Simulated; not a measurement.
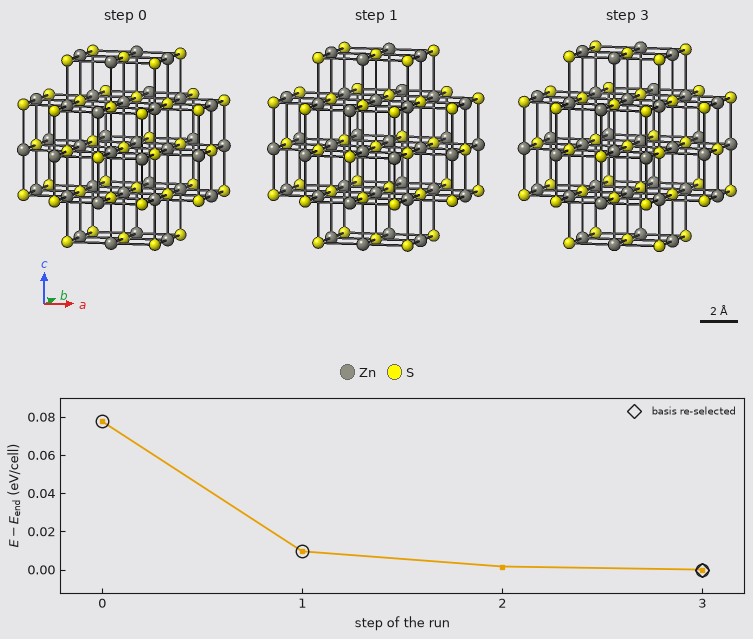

Frames of a relaxation of a crystal of ZnS (a generated structure, set up in Fm-3m) (coarse preliminary run), marked on the history of the run. The picture is a ball-and-stick view of the conventional cell (4 times the calculation's cell), seen slightly off an axis. Lengths and directions refer to the drawn axes.

Case: Ca → Zn on all its sites, cell and atoms relaxed.

Level of theory: DFT PBE, scalar-relativistic, plane waves, PAW.

The input:
```yaml
crystal:
  lattice:
    - [0.0, 2.4766487089, 2.4766487089]
    - [2.4766487089, 0.0, 2.4766487089]
    - [2.4766487089, 2.4766487089, 0.0]
  atoms:
    - { symbol: Zn, position: [0.0, 0.0, 0.0] }
    - { symbol: S, position: [0.5, 0.5, 0.5] }
basis:
  ecutwfc: 420
kpoints:
  mp_grid: { grid: [8, 8, 8] }
hamiltonian:
  xc: pbe
scf:
  occupations: { method: gaussian, width: 0.1 }
output:
  forces: true
  stress: true
  eigenvalues: true
relax:
  adjacent_minimum: "off"
  f_tol: 0.05
  max_steps: 60
  cell: { stress_tol: 0.5 }
```

Command:
```bash
dft run input.yaml --threads 1 --pin off --max-ram 2560MiB --backend cpu --events-out ev --progress --plain --runs-dir out
```

Question: Describe the path.

Answer: No atom moves by more than 0.005 Å relative to the cell. The drawn cell changes as follows: a = b = c 4.953 → 5.096 Å (+2.9 %); the volume changes by +8.9 %. Some distances before and after: Zn1–S2 2.477 → 2.548 Å. The space group stays Fm-3m (No. 225). The energy falls by 77.6 meV per cell of the calculation in 2 accepted moves (3 points after the start). All forces vanish by symmetry, so only the cell relaxes. Pressure: 9.47 GPa at the start and 0.38 GPa at the end. The SCF was repeated once at an unchanged geometry on a basis and grid sized afresh for the cell, which shifted the energy by 1.6 meV per cell of the calculation at most. Cost: 2.2 s on 1 thread of Intel(R) Xeon(R) 6975P-C (Granite Rapids) (shared host), peak memory 0.34 GiB. Energy changes below include the shifts from bases selected anew. From step 0 to 1: volume +6.1 %, energy −68.0 meV per cell of the calculation. From step 1 to 3: volume +2.7 %, energy −9.6 meV per cell of the calculation.

```csv
step,"E − E(0), meV/atom","pressure, GPa","volume, Å³/atom",note
0,0.00,9.47,15.191,
1,-34.02,2.83,16.118,
2,-38.00,0.38,16.547,
3,-38.81,0.38,16.547,"same geometry, new basis"
```
